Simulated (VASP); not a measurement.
The cell of La2SeO2 in space group P-3m1. Source of the atomic positions: an entry of the Crystallography Open Database, as set up for an electronic-structure calculation.

```yaml
crystal:
  lattice:
    - [4.07000, 0.00000, 0.00000]
    - [-2.03500, 3.52472, 0.00000]
    - [0.00000, 0.00000, 7.12400]
  atoms:
    - { symbol: La, position: [0.66667, 0.33333, 0.71000] }
    - { symbol: La, position: [0.33333, 0.66667, 0.29000] }
    - { symbol: Se, position: [0.00000, 0.00000, 0.00000] }
    - { symbol: O, position: [0.66667, 0.33333, 0.38000] }
    - { symbol: O, position: [0.33333, 0.66667, 0.62000] }
```

Bond valence s = exp((R0 − d)/b), R0 fitted to published crystal structures with b = 0.37 Å; R0 in Å: La3+–O 2.164; La3+–Se 2.758.

> Calculate the bond-valence sums (anions within 5 Å).

| site | x, y, z | formal valence | bond-valence sum | difference |
| --- | --- | --- | --- | --- |
| La1 | 0.667, 0.333, 0.710 | +3 | 3.15 | 0.15 |
| Se1 | 0.000, 0.000, 0.000 | −2 | 2.20 | 0.20 |
| O1 | 0.667, 0.333, 0.380 | −2 | 2.05 | 0.05 |

The global instability index (root mean square of the differences over all atoms) is 0.14 v.u.: moderate strain, common in real structures. The cell was not relaxed for this table, and a volume that is off by a few per cent shifts all sums together.

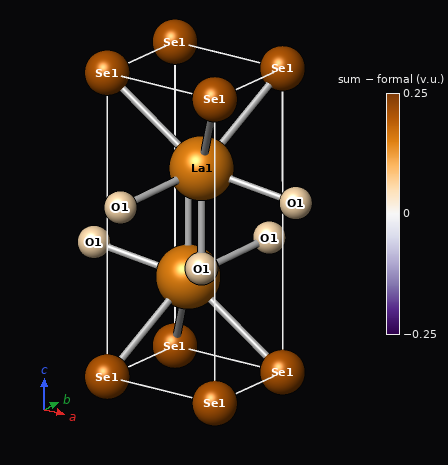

Atoms coloured by sum less the size of the formal valence, view slightly off an axis.

The PBE single point behind this (5 atoms in its input) took 1.8 min on one MPI rank of Intel Xeon 6975P-C (Granite Rapids). The command was `mpirun -np 1 vasp_std > vasp.out`. The host was shared, so the time is rough.
